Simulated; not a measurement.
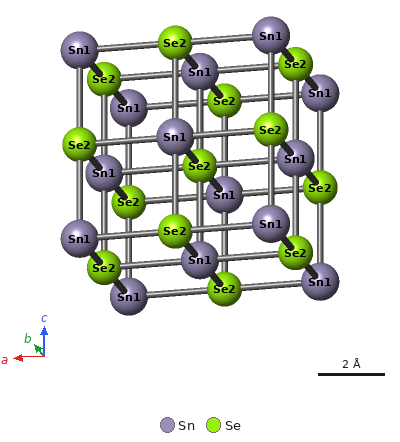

Figure 1. The structure (ball-and-stick view of the cell 4 times as large as that of the calculation, set on its symmetry axes, seen at an oblique angle; atoms are numbered from 1 in the order of the input). Near neighbours in the crystal (not all of them lie inside the picture): Sn has 6 Se at 3.01 Å; Se has 6 Sn at 3.01 Å.

SnSe: band-structure calculation

SnSe (2 atoms in the cell), computed with DFT, PBEsol, PAW with the program's default frozen-core files, scalar-relativistic, no spin polarisation.

The structure derives from an entry of the Crystallography Open Database. It belongs to a series of runs on one base structure; here: PAW files in place of LAPW. Figures and captions count atoms from 1; the log counts them from 0 in places.

What the program printed
```
Sn: output.efg is read without spin–orbit coupling, which moves field gradients at and beside such atoms by some per cent and up to a factor of two; PAW files take it under magnetization.noncollinear and magnetization.spin_orbit
Engine: dft, aarch64-unknown-linux-gnu
Pseudopotentials: kind: paw
Pseudopotential: Sn, paw, valence charge 14, recommended cutoff 420 eV (normal), Sn.paw
Pseudopotential: Se, paw, valence charge 16, recommended cutoff 420 eV (normal), Se.paw
Functional definition: PBEsol
  exchange = pbesol_x
  correlation = pbesol_c
Crystal: 2 atoms, lattice volume = 54.542 Å³
Basis set: ecut = 420 eV, 1067 PW (Γ), exchange–correlation on 60×60×60 points (8 copies of the dense FFT grid, shifted against one another)
Bands: 19, of which v1, the nominal top of the filled ones, is band 15 counted from 1 (14 counted from 0)
Symmetry: 48 space group operations
Space group: Fm-3m (ITA 225), of the structure as read, at distance tolerance 3.8e-5 Å
k-points: 20 of 343
Non-local potential: Sn, projectors of the file, l = 0: 2, l = 1: 2, l = 2: 2, l = 3: 2
Non-local potential: Se, projectors of the file, l = 0: 2, l = 1: 2, l = 2: 3, l = 3: 1
PAW form: soft (Blöchl's): semilocal exchange-correlation on the pseudo side does not see the compensation charge
PAW frozen core: Sn, regenerated for the run's functional, and the local potential with it (the file was generated under x = pbe(κ = 0.804, μ = 0.2195149727645171), c = pbe(β = 0.06672455060314922))
PAW frozen core: Se, regenerated for the run's functional, and the local potential with it (the file was generated under x = pbe(κ = 0.804, μ = 0.2195149727645171), c = pbe(β = 0.06672455060314922))
PAW one-centre angular grid: Sn, 590 points (default); XC on 64 Gauss nodes
PAW one-centre angular grid: Se, 590 points (default); XC on 64 Gauss nodes
Initial density: superposition of atomic densities (neutral atoms: chi_scale 0, normalization atom), corrected by the library's trained network
Initial wavefunctions: pseudopotential atomic-orbital guess
Functional: x = pbesol(κ = 0.804, μ = 0.12345679012345678), c = pbesol(β = 0.046)
SCF iter   1: F=—  HF=-11374.854058 eV  |F-HF|=—  |Δ(HF+E_count)|=         —  Δρ=2.64e-3  dr2=5.74e-3  ethr=1.77e-3  ⟨swp⟩=6.1  Hψ=1846  notcnv=0
preconditioner: auto → none  [insulator: Δε(μ)=0.703 eV  Ē_g=17.279 eV  σ=0.010 eV  W_gap=1.00  n_scr=14 (ndim 8)  ℏωp=22.5 eV  f_vac=0.016  D(μ)=0.00/eV (n_scr^D=0)  ε∞_Penn≈2.7]
SCF iter   2: F=—  HF=-11374.850812 eV  |F-HF|=—  |Δ(HF+E_count)|=   3.25e-3  Δρ=1.06e-3  dr2=6.42e-4  ethr=1.91e-5  ⟨swp⟩=2.4  Hψ=742  notcnv=0
SCF iter   3: F=—  HF=-11374.850611 eV  |F-HF|=—  |Δ(HF+E_count)|=   2.01e-4  Δρ=3.26e-4  dr2=5.48e-5  ethr=2.14e-6  ⟨swp⟩=2.1  Hψ=678  notcnv=0
SCF iter   4: F=—  HF=-11374.850613 eV  |F-HF|=—  |Δ(HF+E_count)|=   1.93e-6  Δρ=1.40e-4  dr2=6.66e-6  ethr=1.83e-7  ⟨swp⟩=2.0  Hψ=675  notcnv=0
SCF iter   5: F=—  HF=-11374.850617 eV  |F-HF|=—  |Δ(HF+E_count)|=   3.81e-6  Δρ=3.12e-5  dr2=3.37e-7  ethr=2.22e-8  ⟨swp⟩=2.0  Hψ=666  notcnv=0
SCF iter   6: F=-11374.850616 eV  HF=-11374.850616 eV  |F-HF|=7.06e-8  |Δ(HF+E_count)|=   2.51e-7  Δρ=5.86e-6  dr2=1.60e-8  ethr=3.33e-10  ⟨swp⟩=9.2  Hψ=2826  notcnv=0
SCF 1 converged in 6 iterations: F = -11374.850616 eV  dr2 = 1.60e-8
  Residual-converged pass: ⟨swp⟩=1.1  Hψ=462  notcnv=0  max |occ|·‖R‖ = 7.0e-9 eV (tolerance 1.0e-8 eV)  dr2=1.60e-8  dr2_onsite=7.73e-8  max |Δocc| = 2.2e-25
  greatest PAW one-centre occupation: 1.000 electrons in one spin orbital (limit 2), on the Se atom at site 1 (counted from 0), in its partial waves of l = 2
NSCF: frozen V_eff on 99 k-points
SCF converged after 6 iterations
Free energy (F): -11374.850616 eV
Harris-Foulkes:  -11374.850616 eV  (|F-HF|=7.06e-8)
Internal energy: -11374.850616 eV  (E = F + TS)
E sigma→0 (E₀):  -11374.850616 eV
Fermi energy:    9.184200 eV
--- Per-component energies (eV) ---
  E_band       = -480.553044
  E_kinetic    = 303.185209
  E_local      = -3327.958347  (includes V_loc(G=0)·N_el)
  E_nonlocal   = -623.626912
  E_hartree    = 1747.107397
  E_xc         = -483.167533
  E_vxc        = -195.347032  (∫ρ·V_xc dr)
  E_paw        = -5929.297155  (= ΣΔE_a)
  E_vpaw       = -131.029995  (= ΣTr[D̂ρ^β])
  E_aug_tail   = -0.000578  (compensation charges beyond the density's cutoff)
  E_ewald      = -3062.385987
  E_core_change = 1.293290  (= ΣΔE_core)
  E_smearing   = -0.000000  (= −TS)
  E_closure    = -0.000000  (closes the sum)
  Σ components = -11374.850616   (vs F -11374.850616, Δ=0.00e0)
--- Forces (eV/Å), atoms counted from 1 ---
  atom   1  Sn    -0.00000000     0.00000000    -0.00000000
  atom   2  Se     0.00000000    -0.00000000     0.00000000
  max |Σ_I F_I| component: 2.07e-30 eV/Å
--- Stress (GPa, compression-positive) ---
       -1.893633       0.000000      -0.000000
        0.000000      -1.893633       0.000000
       -0.000000      -0.000000      -1.893633
  P = ⅓ Tr σ = -1.8936 GPa (-18.936 kbar)
--- PAW observables at the nuclei: V_zz in 10²¹ V/m², potentials from the cell's mean, atoms counted from 1 ---
  atom   1  Sn V_zz =    -0.000000   η = 0.0000   by run symmetry: forbidden
            electrostatic potential = -8171.246522 V   contact ρ = 1234698.367556 e/Å³
  atom   2  Se V_zz =    -0.000000   η = 0.0000   by run symmetry: forbidden
            electrostatic potential = -4711.210137 V   contact ρ = 262406.814331 e/Å³
--- Band table (eV; the first three rows and the last of 20) ---
  k-point 0: bands = ["-38.7943", "-38.7943", "-38.7926", "-38.7926", "-38.7926", "-12.5831", "-12.5831", "-12.5831", "-12.5827", "-12.5827", "-4.9493", "3.8185", "6.7495", "6.7495", "6.7495", "13.2169", "13.2169", "13.2169", "14.7399"]
  k-point 1: bands = ["-38.7943", "-38.7943", "-38.7926", "-38.7926", "-38.7926", "-12.5844", "-12.5844", "-12.5826", "-12.5806", "-12.5806", "-4.8070", "3.1037", "6.7750", "6.7750", "7.3011", "12.1399", "12.3224", "12.3224", "14.6999"]
  k-point 2: bands = ["-38.7943", "-38.7943", "-38.7926", "-38.7925", "-38.7925", "-12.5879", "-12.5879", "-12.5816", "-12.5750", "-12.5750", "-4.4397", "1.8707", "6.8620", "6.8620", "8.1076", "10.7035", "11.0495", "11.0495", "15.1967"]
  k-point 19: bands = ["-38.7943", "-38.7943", "-38.7926", "-38.7925", "-38.7925", "-12.6021", "-12.5823", "-12.5794", "-12.5749", "-12.5662", "-3.7295", "1.8448", "4.0798", "4.8246", "7.8055", "10.6316", "13.1868", "13.8714", "15.3148"]
--- Löwdin populations: 2 sites ---
  site symbol       q [e]
     0     Sn     13.6551
     1     Se     16.2874
  spilling = 0.001915 (of n_electrons = 30.000000)
--- Bader charges: 2 sites ---
  site symbol  charge [e]  shift [e]
     0     Sn      0.8390     0.0000
     1     Se     -0.8390     0.0000
  estimated error of the sums over rays = 2.6e-4 e
```

File bader_charges.tsv
```
# site	symbol	x_ang	y_ang	z_ang	partial_charge_e	electrons	volume_ang3	relative_density_drop	shared_charge_e	partial_wave_shift_e
# quadrature_error_electrons = 2.6e-4
0	Sn	0.0000	0.0000	0.0000	0.83898	49.16102	24.35	-	0.83898	0.00000
1	Se	3.0100	3.0100	3.0100	-0.83898	34.83898	30.19	-	-0.83898	0.00000
```

File dos.tsv
```
# E-E_F[eV]	g_bin_mean(E)[states/eV]	N(E)
# format = dft-dos/2
# fermi_ev = 9.184200
# fermi_mp_grid = 7 7 7
# fermi_mp_shift = 0 0 0
# g_bin_mean(E): the states in a bin one row spacing wide, centred on E, divided by that spacing. States that the method places at a single energy (under output.dos.method: tetrahedron, those of a tetrahedron whose four corners have one energy) are counted whole in the row whose bin holds that energy (on the edge of two bins, in the lower row). The sum of g_bin_mean over a run of rows, times the row spacing, is the number of states from half a spacing under the first of them to half a spacing over the last (a plain sum, not the trapezoid rule).
-14.000000	2.516366e-1	2.001445e1
-13.800000	5.612652e-1	2.009884e1
-13.600000	8.986957e-1	2.024314e1
-13.400000	1.404001e0	2.046395e1
-13.200000	2.861651e0	2.087224e1
-13.000000	4.021610e0	2.159461e1
-12.800000	0.000000e0	2.200000e1
-12.600000	0.000000e0	2.200000e1
-12.400000	0.000000e0	2.200000e1
-12.200000	0.000000e0	2.200000e1
-12.000000	0.000000e0	2.200000e1
-11.800000	0.000000e0	2.200000e1
-11.600000	0.000000e0	2.200000e1
-11.400000	0.000000e0	2.200000e1
-11.200000	0.000000e0	2.200000e1
-11.000000	0.000000e0	2.200000e1
-10.800000	0.000000e0	2.200000e1
-10.600000	0.000000e0	2.200000e1
-10.400000	0.000000e0	2.200000e1
-10.200000	0.000000e0	2.200000e1
-10.000000	0.000000e0	2.200000e1
-9.800000	0.000000e0	2.200000e1
-9.600000	0.000000e0	2.200000e1
-9.400000	0.000000e0	2.200000e1
-9.200000	0.000000e0	2.200000e1
-9.000000	0.000000e0	2.200000e1
-8.800000	0.000000e0	2.200000e1
-8.600000	0.000000e0	2.200000e1
-8.400000	0.000000e0	2.200000e1
-8.200000	2.407365e-1	2.200003e1
-8.000000	7.286897e-1	2.210866e1
-7.800000	1.351275e0	2.230703e1
-7.600000	2.158488e0	2.268836e1
-7.400000	1.684676e0	2.306571e1
-7.200000	1.494194e0	2.339305e1
-7.000000	1.087258e0	2.364962e1
-6.800000	5.870098e-1	2.381652e1
-6.600000	2.550048e-1	2.389723e1
-6.400000	1.676558e-1	2.393535e1
-6.200000	1.248012e-1	2.396450e1
-6.000000	7.400363e-2	2.398454e1
-5.800000	3.488864e-2	2.399504e1
-5.600000	4.092612e-2	2.399934e1
-5.400000	1.967167e-1	2.402107e1
-5.200000	4.276449e-1	2.407879e1
-5.000000	7.847636e-1	2.422245e1
-4.800000	7.488606e-1	2.436246e1
-4.600000	7.290342e-1	2.451065e1
-4.400000	9.944259e-1	2.465641e1
-4.200000	1.170411e0	2.489534e1
-4.000000	1.374170e0	2.514701e1
-3.800000	1.700178e0	2.545575e1
-3.600000	1.764876e0	2.580251e1
-3.400000	1.824331e0	2.616651e1
-3.200000	1.855164e0	2.653345e1
-3.000000	1.999306e0	2.691344e1
-2.800000	1.851815e0	2.730949e1
-2.600000	1.932109e0	2.767693e1
-2.400000	1.866055e0	2.808576e1
-2.200000	9.604133e-1	2.836967e1
-2.000000	6.032270e-1	2.849861e1
-1.800000	7.626921e-1	2.863465e1
-1.600000	9.745100e-1	2.880572e1
-1.400000	1.473544e0	2.903881e1
-1.200000	1.808419e0	2.938472e1
-1.000000	1.145749e0	2.970142e1
-0.800000	6.757106e-1	2.987212e1
-0.600000	3.138380e-1	2.997128e1
-0.400000	3.242806e-2	2.999976e1
-0.200000	0.000000e0	3.000000e1
0.000000	0.000000e0	3.000000e1
0.200000	0.000000e0	3.000000e1
0.400000	3.665019e-2	3.000022e1
0.600000	4.998777e-1	3.004088e1
0.800000	1.059706e0	3.019740e1
1.000000	1.143775e0	3.043405e1
1.200000	1.478367e0	3.068606e1
1.400000	1.598424e0	3.100632e1
1.600000	1.374316e0	3.130199e1
1.800000	1.344646e0	3.157335e1
2.000000	1.309649e0	3.183895e1
2.200000	1.295075e0	3.209849e1
2.400000	1.311998e0	3.235859e1
2.600000	1.366899e0	3.262450e1
2.800000	1.835132e0	3.293066e1
3.000000	1.701029e0	3.331872e1
3.200000	1.833921e0	3.364367e1
3.400000	2.289227e0	3.405566e1
3.600000	1.944744e0	3.451450e1
3.800000	1.522359e0	3.484040e1
4.000000	1.274038e0	3.512870e1
4.200000	9.851042e-1	3.534425e1
4.400000	1.024067e0	3.553820e1
4.600000	1.505654e0	3.578083e1
4.800000	1.182244e0	3.610827e1
5.000000	6.118063e-1	3.624148e1
5.200000	8.326537e-1	3.638117e1
5.400000	1.155494e0	3.657670e1
5.600000	1.109369e0	3.681789e1
5.800000	1.064107e0	3.703115e1
6.000000	1.137546e0	3.724864e1
6.200000	9.508257e-1	3.749121e1
6.400000	5.846376e-1	3.761605e1
6.600000	5.133004e-1	3.772590e1
6.800000	4.288121e-1	3.782053e1
7.000000	3.275483e-1	3.789659e1
7.200000	2.095090e-1	3.795071e1
7.400000	1.565702e-1	3.799849e1
7.600000	9.188648e-4	3.800000e1
7.800000	0.000000e0	3.800000e1
8.000000	0.000000e0	3.800000e1
```

File populations.tsv
```
# site	symbol	l	j	q
# orbitals = lowdin
# n_electrons = 30.000000
# spilling = 0.001915
0	Sn	0_5S	-	1.887839
0	Sn	1_5P	-	1.768693
0	Sn	2_4D	-	9.998608
1	Se	0_4S	-	1.830241
1	Se	1_4P	-	4.457315
1	Se	2_3D	-	9.999854
```

File rho_z.tsv
```
# z_ang	rho[e/angstrom^3]
# format = dft-planar-average/11
# lattice	0.000000000	3.010000000	3.010000000
# lattice	3.010000000	0.000000000	3.010000000
# lattice	3.010000000	3.010000000	0.000000000
# sites	2
# site	50	0.000000000	0.000000000	0.000000000
# site	34	3.010000000	3.010000000	3.010000000
0.000000	8.449546e-1
0.141893	8.037717e-1
0.283786	6.955536e-1
0.425678	5.573822e-1
0.567571	4.270802e-1
0.709464	3.275816e-1
0.851357	2.654355e-1
0.993249	2.357236e-1
1.135142	2.310167e-1
1.277035	2.510331e-1
1.418928	3.065231e-1
1.560820	4.200858e-1
1.702713	6.179706e-1
1.844606	8.934466e-1
1.986499	1.159219e0
2.128391	1.272503e0
2.270284	1.159219e0
2.412177	8.934466e-1
2.554070	6.179706e-1
2.695962	4.200858e-1
2.837855	3.065231e-1
2.979748	2.510331e-1
3.121641	2.310167e-1
3.263533	2.357236e-1
3.405426	2.654355e-1
3.547319	3.275816e-1
3.689212	4.270802e-1
3.831105	5.573822e-1
3.972997	6.955536e-1
4.114890	8.037717e-1
```

File v_z.tsv
```
# z_ang	v_es[eV]	v_tot[eV]
# format = dft-planar-average/11
# xc	pbesol
# density_cutoff_ev	1680
# datasets	Sn=:simpson_from_first_knot:soft:shift=-491537	Se=:simpson_from_first_knot:soft:shift=-935943
# lattice	0.000000000	3.010000000	3.010000000
# lattice	3.010000000	0.000000000	3.010000000
# lattice	3.010000000	3.010000000	0.000000000
# sites	2
# site	50	0.000000000	0.000000000	0.000000000
# site	34	3.010000000	3.010000000	3.010000000
0.000000	8.604235e0	-2.444427e0
0.141893	8.442037e0	-2.526076e0
0.283786	8.013260e0	-2.731058e0
0.425678	7.469294e0	-2.952954e0
0.567571	6.999735e0	-3.063186e0
0.709464	6.760284e0	-2.969949e0
0.851357	6.787710e0	-2.689292e0
0.993249	6.924469e0	-2.414810e0
1.135142	6.999936e0	-2.316291e0
1.277035	6.995223e0	-2.374394e0
1.418928	6.961861e0	-2.509590e0
1.560820	6.964192e0	-2.651700e0
1.702713	7.012242e0	-2.770255e0
1.844606	7.066259e0	-2.866900e0
1.986499	7.105037e0	-2.931073e0
2.128391	7.118967e0	-2.953670e0
2.270284	7.105037e0	-2.931073e0
2.412177	7.066259e0	-2.866900e0
2.554070	7.012242e0	-2.770255e0
2.695962	6.964192e0	-2.651700e0
2.837855	6.961861e0	-2.509590e0
2.979748	6.995223e0	-2.374394e0
3.121641	6.999936e0	-2.316291e0
3.263533	6.924469e0	-2.414810e0
3.405426	6.787710e0	-2.689292e0
3.547319	6.760284e0	-2.969949e0
3.689212	6.999735e0	-3.063186e0
3.831105	7.469294e0	-2.952954e0
3.972997	8.013260e0	-2.731058e0
4.114890	8.442037e0	-2.526076e0
```

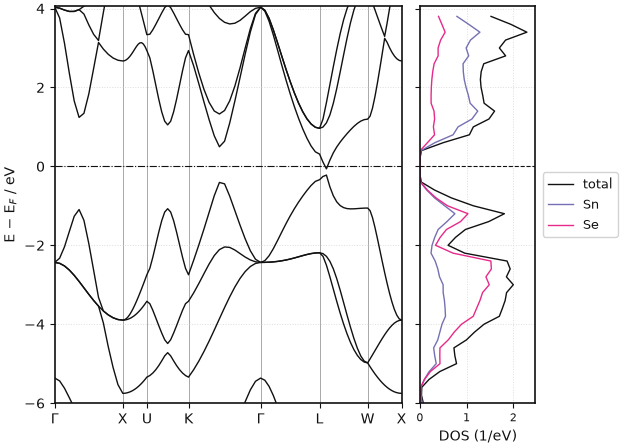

Figure 2. Band structure along Γ–X–U–K–Γ–L–W–X and density of states (projected on Löwdin-orthogonalised atomic shells), with energies from the Fermi level.

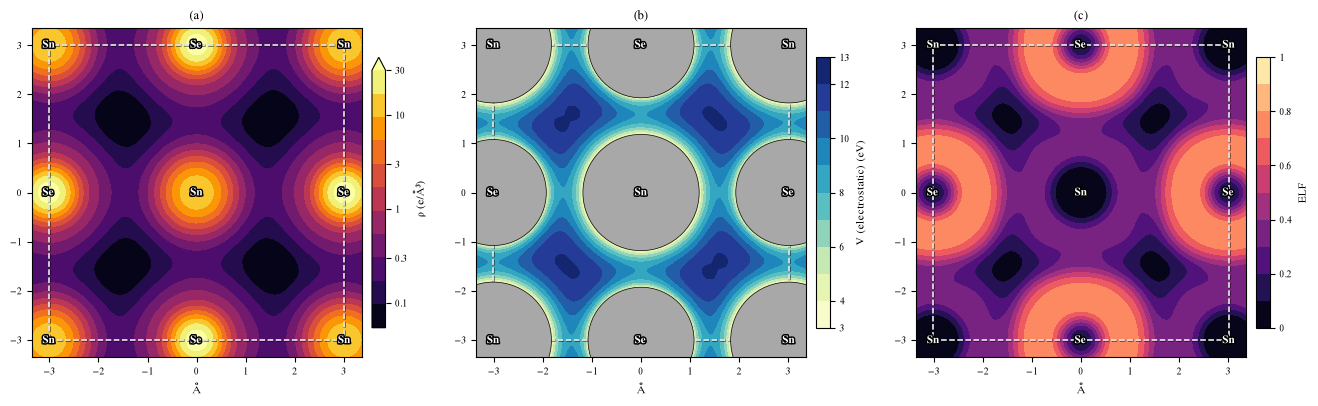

Figure 3. (a) valence pseudo-density; (b) electrostatic potential (local pseudopotential plus Hartree) felt by an electron; (c) electron localisation function on the (010) plane of the conventional cell. Grey discs, where drawn, cover atomic cores. Sn–Se (3.01 Å): ρ at the midpoint is about 0.23 e/Å³; the ELF peaks at about 0.80 in the valence shell of Se, 0.8 Å from its nucleus, and drops to about 0.30 between the two atoms. Away from the nuclei the density in this plane falls to 0.05 e/Å³ at its lowest. Outside the cores the potential energy rises away from the atoms and is highest about 2.0 Å from the nearest atoms; outside the discs it spans about 9 eV, and its zero is arbitrary. The fields are those of the smooth PAW valence density.

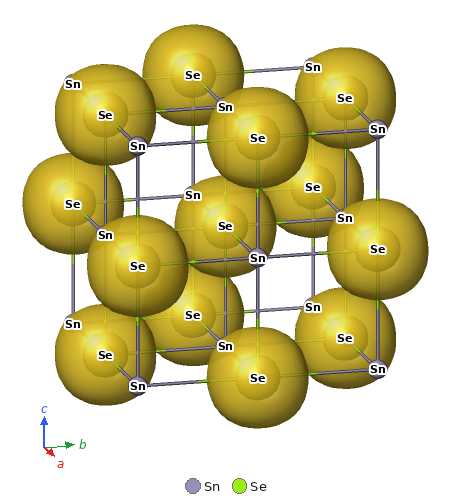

Figure 4. Isosurface of the electron localisation function at 0.65 (yellow), seen slightly off an axis. Only the valence region is drawn (cores and ρ < 0.01 e/Å³ removed). Sticks mark near contacts. The outline is the cell set on symmetry axes. Along the contacts the grid gives the following. Sn–Se (3.01 Å): the ELF peaks at about 0.80 in the valence shell of Se, 0.8 Å from its nucleus, and drops to about 0.30 between the two atoms.

The run was set up as follows.

The input
```yaml
crystal:
  lattice:
    - [0.0, 3.01, 3.01]
    - [3.01, 0.0, 3.01]
    - [3.01, 3.01, 0.0]
  atoms:
    - { symbol: Sn, position: [0.0, 0.0, 0.0] }
    - { symbol: Se, position: [0.5, 0.5, 0.5] }
kpoints:
  mp_grid: { grid: [7, 7, 7] }
  band_path:
    path:
      - [0.0, 0.0, 0.0]
      - [0.5, 0.0, 0.5]
      - [0.625, 0.25, 0.625]
      - [0.375, 0.375, 0.75]
      - [0.0, 0.0, 0.0]
      - [0.5, 0.5, 0.5]
      - [0.5, 0.25, 0.75]
      - [0.5, 0.0, 0.5]
    npoints: 14
scf:
  occupations: { method: fermi_dirac, width: 0.01 }
hamiltonian:
  xc: pbesol
  pseudopotentials: { kind: paw }
output:
  forces: true
  stress: true
  eigenvalues: true
  efg: { contact_densities: true }
  populations: true
  bader: true
  dos: { projected: true, de: 0.2, e_range: [-14, 8] }
  write_density: true
  write_potential: true
  elf: true
  volumetric_format: npy
```

Command:
```bash
dft run input.yaml --threads 1 --pin off --max-ram 3072MiB --backend cpu --events-out ev --progress --plain --runs-dir out
```

Key numbers

```tsv
quantity	value
outcome	converged
space group (tolerance 0.01 Å)	Fm-3m (225)
electrons treated	30
free energy	−11374.8506 eV
Fermi energy	9.184 eV
gap on the k-point mesh	0.73 eV
pressure	−1.89 GPa
field gradient V_zz (10²¹ V/m²)	zero at all sites
largest force (length of the vector)	under 0.001 eV/Å
hardware	1 thread of Arm Neoverse V2, 24 GiB of memory available, shared host
wall time	11 s
peak memory	0.37 GiB
```

Notes

Warnings of the run: the field gradients leave out spin–orbit coupling.
